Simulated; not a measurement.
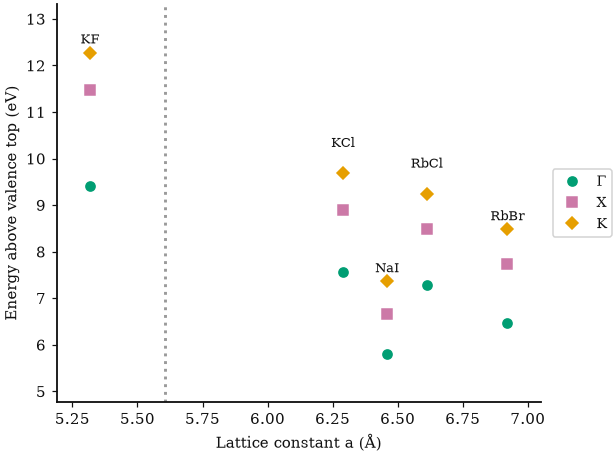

Lowest conduction level at each named k point, counted from the valence-band top at Γ, for six rocksalt crystals against the lattice constant, each in a cell relaxed with r2SCAN. All by the program with r2SCAN0, without spin-orbit coupling, no moments; potentials: built-in PAW set.

```
compound  a (Å)  k mesh  Γ (eV)  X (eV)  K (eV)
      KF  5.318   6×6×6    9.42   11.47   12.28
     KCl  6.290   6×6×6    7.57    8.90    9.69
     NaI  6.459   6×6×6    5.81    6.67    7.36
    RbCl  6.612   4×4×4    7.29    8.48    9.25
    RbBr  6.922   4×4×4    6.46    7.74    8.48
```

Question: NaCl (a = 5.605 Å, dotted line) is left out. Estimate its value at Γ.

Answer: A straight line through the other values at Γ gives 8.69 eV. The run gives 7.74 eV at Γ, 10.32 eV at X and 10.86 eV at K, so the line misses by 0.96 eV: a straight line in the lattice constant doesn't capture this level.

Question: With the valence top at Γ, which of these have their lowest conduction level there too?

Answer: KF, NaCl, KCl, NaI, RbCl and RbBr (direct among these points).

The PAW data sets were made with another functional. Spin-orbit coupling is left out, which matters for I and Br. KF, NaCl, RbCl and RbBr: the k mesh is thin for exact exchange.

Time and hardware: 6 timed runs behind this (r2SCAN0 single point; inputs of 2 atoms) needed 20 s to 1.8 min of wall time each (median 51 s), on 2 threads of AMD EPYC 7R13 (Zen 3) or Arm Neoverse N1 (where recorded), plus one NVIDIA H100 GPU for 2 of the runs. Some hosts were shared, so the times are rough. The program was a development build.
